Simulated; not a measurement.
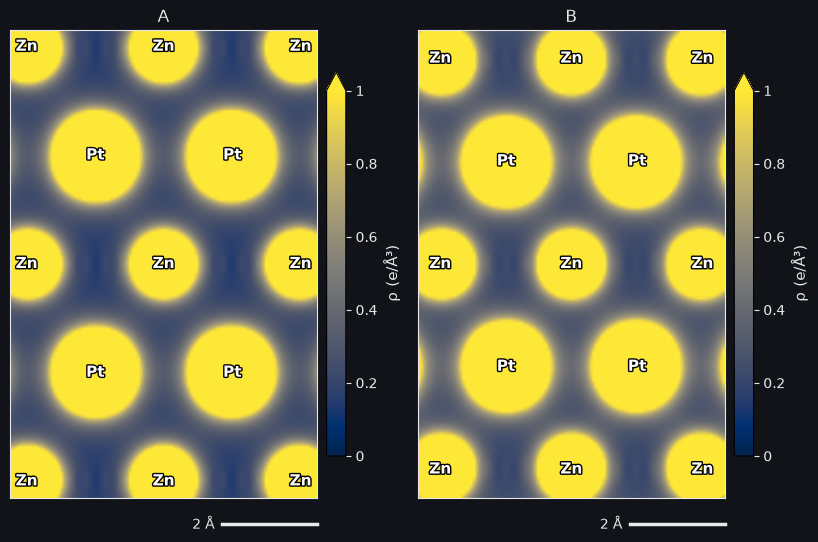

ZnPt. The valence pseudo-density of two cells that differ in size and shape, on the (101) plane of each (indices in the axes of the calculation cell), at one length scale and on one colour scale: A has 14.8 Å³ an atom and B 12.7.

Space group P4/mmm.

All numbers below come from an electronic-structure code, DFT PBEsol, scalar-relativistic, plane waves, PAW.

Core electrons are frozen (PAW), and the valence fields are smoothed inside the atomic spheres.

The larger cell:

```
CELL_PARAMETERS angstrom
2.88506 0.00000 0.00000
0.00000 2.88506 0.00000
0.00000 0.00000 3.55349
ATOMIC_POSITIONS crystal
Zn 0.50000 0.50000 0.50000
Pt 0.00000 0.00000 0.00000
```

The smaller cell: a = 2.760 Å, b = 2.760 Å, c = 3.332 Å, α = 90.00°, β = 90.00°, γ = 90.00°.

What changes from the larger cell to the smaller?

Answer. From the larger cell to the smaller, the shortest Pt–Pt contact goes from 2.89 to 2.76 Å, and the density at its midpoint from 0.33 to 0.41 e/Å³; Zn–Zn goes from 2.89 to 2.76 Å, and the density at its midpoint from 0.14 to 0.24 e/Å³; Zn–Pt goes from 2.71 to 2.57 Å, and the density at its midpoint from 0.32 to 0.41 e/Å³; the pressure goes from −10 to 24 GPa.

Run times: of two timed runs behind this (PBEsol fixed-volume relaxation; inputs of 2 atoms), the shorter needed 25 s of wall time and the longer 30 s, on one thread of Arm Neoverse V1. Launch command: `dft run input.yaml --threads 1 --pin off --max-ram 2560MiB --backend cpu --events-out ev --progress --plain --runs-dir out`. The hosts were shared, so the times are rough. The program was a development build.
